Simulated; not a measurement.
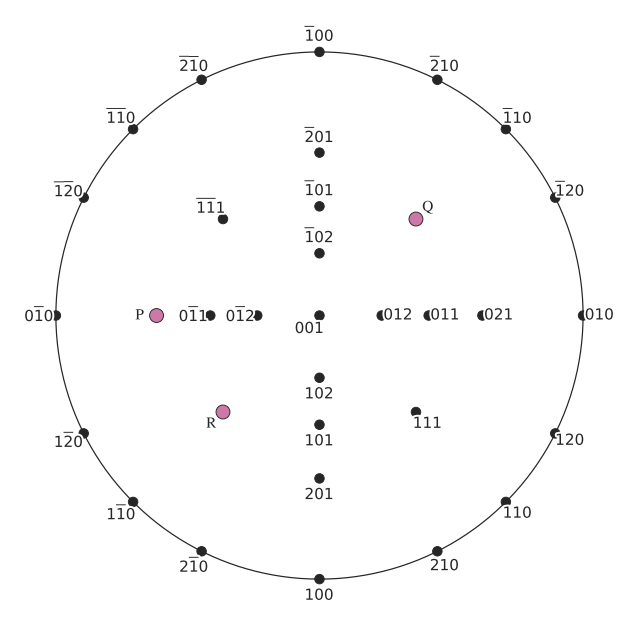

Crystal: Ti3Si, the end point of a relaxation with DFT PBE, scalar-relativistic, plane waves, PAW. Stereographic projection of plane normals (upper hemisphere) centred on (0 0 1). Geometry calculated from the standardised cell; symmetry tolerance 0.002 Å.

a = 6.282 Å, b = 6.282 Å, c = 6.282 Å, α = 90.00°, β = 90.00°, γ = 90.00°.

> Index the poles marked P, Q, R.

P is (0 −2 1), 63.4° from the centre; Q is (−1 1 1), 54.7° from the centre; R is (1 −1 1), 54.7° from the centre.

> What is the angle between the normals of (1 2 0) and (0 −1 0), and what are their d_hkl = 1/|g|?

153.4°; d = 2.809 Å and 6.282 Å.

Cost: the PBE cell relaxation behind this (4 atoms in its input) took 63 s on one thread (processor not recorded). The program was a development build.
